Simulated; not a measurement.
Input of the run:

```
crystal:
  lattice:
    - [8.8723031321, 0.0, 0.0]
    - [0.0, 6.2736657095, 0.0]
    - [0.0, 0.0, 20.4361515661]
  atoms:
    - { symbol: Mg, position: [0.5, 0.75, 0.391463137] }
    - { symbol: Mg, position: [0.0, 0.75, 0.391463137] }
    - { symbol: Mg, position: [0.5, 0.25, 0.391463137] }
    - { symbol: Mg, position: [0.0, 0.25, 0.391463137] }
    - { symbol: Si, position: [0.25, 0.5, 0.391463137] }
    - { symbol: Si, position: [0.75, 0.5, 0.391463137] }
    - { symbol: Mg, position: [0.75, 0.25, 0.5] }
    - { symbol: Mg, position: [0.25, 0.25, 0.5] }
    - { symbol: Mg, position: [0.75, 0.75, 0.5] }
    - { symbol: Mg, position: [0.25, 0.75, 0.5] }
    - { symbol: Si, position: [0.5, 0.0, 0.5] }
    - { symbol: Si, position: [0.0, 0.0, 0.5] }
    - { symbol: Mg, position: [0.0, 0.75, 0.608536863] }
    - { symbol: Mg, position: [0.5, 0.75, 0.608536863] }
    - { symbol: Mg, position: [0.0, 0.25, 0.608536863] }
    - { symbol: Mg, position: [0.5, 0.25, 0.608536863] }
    - { symbol: Si, position: [0.75, 0.5, 0.608536863] }
    - { symbol: Si, position: [0.25, 0.5, 0.608536863] }
basis:
  ecutwfc: 420
kpoints:
  mp_grid: { grid: [2, 3, 1] }
hamiltonian:
  xc: pbe
  dispersion: d3bj
scf:
  occupations: { method: gaussian, width: 0.05 }
output:
  forces: true
  eigenvalues: true
  write_density: true
  write_potential: true
  elf: true
  volumetric_format: npy
relax:
  adjacent_minimum: "off"
  f_tol: 0.03
  max_steps: 70
  constraints: [{ sites: [0, 1, 2, 3, 4, 5] }]
efield:
  axis: 3
  dipole_correction: true
  ramp_width: 0.04
```

Command:
```bash
dft run input.yaml --threads 4 --pin off --max-ram 12288MiB --backend cpu --events-out ev --progress --plain --runs-dir out
```

What does the potential across the slab give for the work function?

The work function is 4.09 eV on the top face and 4.04 eV on the bottom face. The two vacuum levels nearly agree, so the slab has next to no dipole along its normal. The outermost atoms are 4.6 Å apart, which leaves 15.9 Å of vacuum in a cell 20.4 Å high.

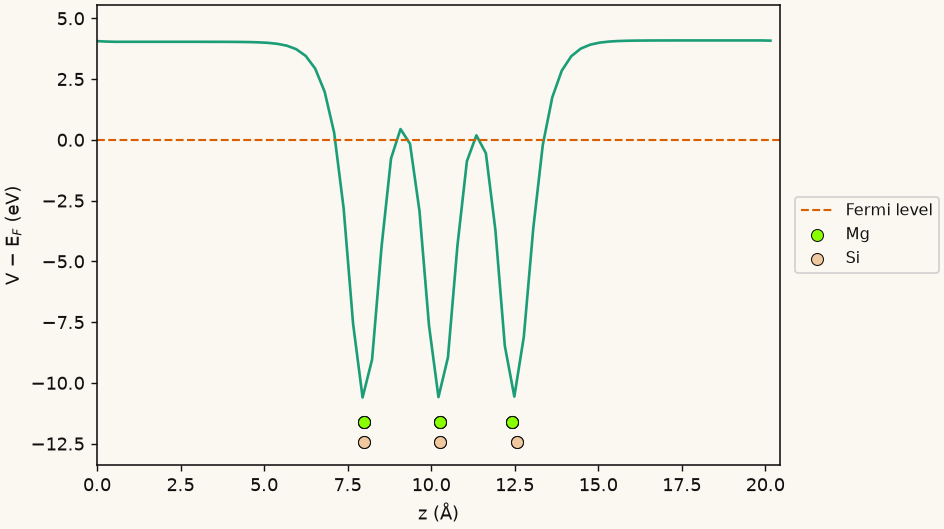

Plane-averaged electrostatic potential energy of an electron across the slab; circles at the bottom mark the heights of the atoms (positions after relaxation).

Timing: a run of the PBE+D3(BJ) relaxation behind this (18 atoms in its input) took 57 s (wall time) on 4 threads of Arm Neoverse V1, with a peak memory of 1.8 GiB. The host was shared, so the time is rough. The program was a development build.
